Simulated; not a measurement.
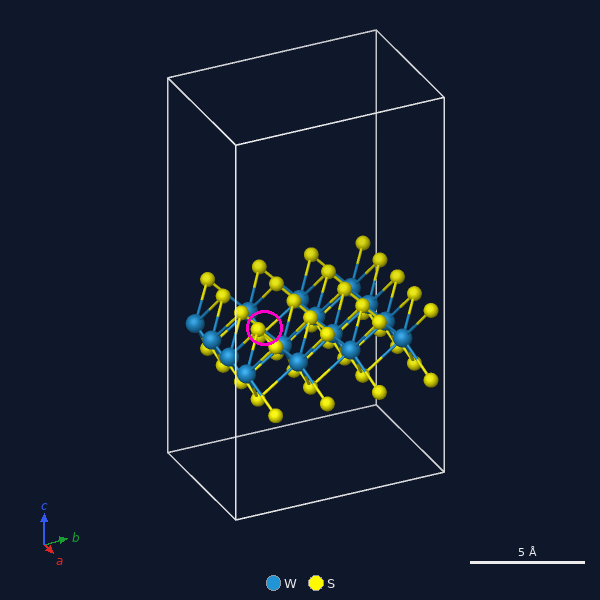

Shown here is a ball-and-stick view of the crystal, taken slightly off an axis. The supercell is drawn as a box. The host is WS2, in a cell of 48 sites, and the cell carries a charge of -2. A ring marks the defect's site.

> What defect is present?

A tungsten vacancy. Around the empty site lie six S at about 2.4 Å.

Provenance: a structure listed in the Materials Project, repeated into a supercell with a point defect put in. Earlier steps of the study, as a rule a relaxation of our own, may have changed the cell and positions, so they can lie some per cent off the listed ones. It was set up as input for a calculation with the program.
